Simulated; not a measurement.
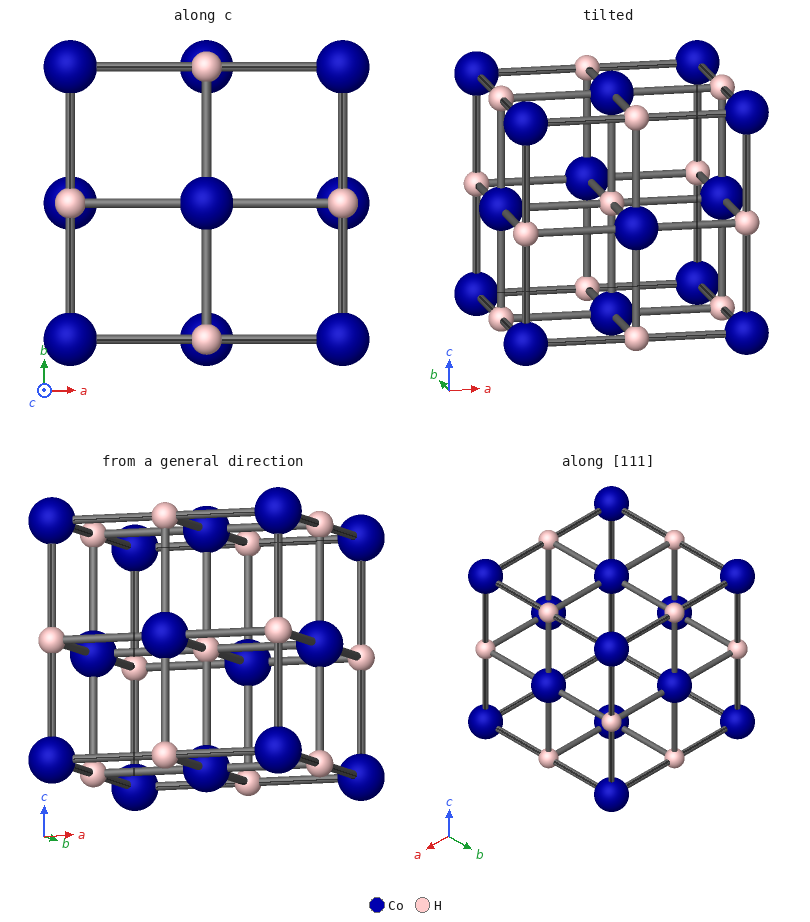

View along the c axis, slightly off an axis, from a general direction and along [111], drawn as a ball-and-stick model. The conventional unit cell is drawn as a box.

Unit-cell dimensions: a = 3.69 Å, b = 3.69 Å, c = 3.69 Å, α = 90.00°, β = 90.00°, γ = 90.00°.

Question: Read off the composition.

Answer: CoH. The cell holds 4 Co, 4 H, counting shared atoms by their share.

Question: Which Bravais lattice does it have?

Answer: Face-centred cubic.

Question: Determine the space group.

Answer: Fm-3m (No. 225), with Co on 4a and H on 4b.

Question: What is the name of this structure type?

Answer: Rock salt (NaCl type).

Question: Which atoms are bonded to H?

Answer: Each H has six Co in an octahedral arrangement at about 1.8 Å.

Question: Is the bonded network molecular, chain-like, layered or three-dimensional?

Answer: The bonds build a three-dimensional framework.

The structure comes from a structure listed in the Materials Project. Earlier steps of the study may have refined or changed the cell and positions. The program was used for an electronic-structure calculation on it.

Cost: a run of the PBE single point behind this (2 atoms in its input) took 1.6 s of wall time on one thread (processor not recorded). The program was a development build.
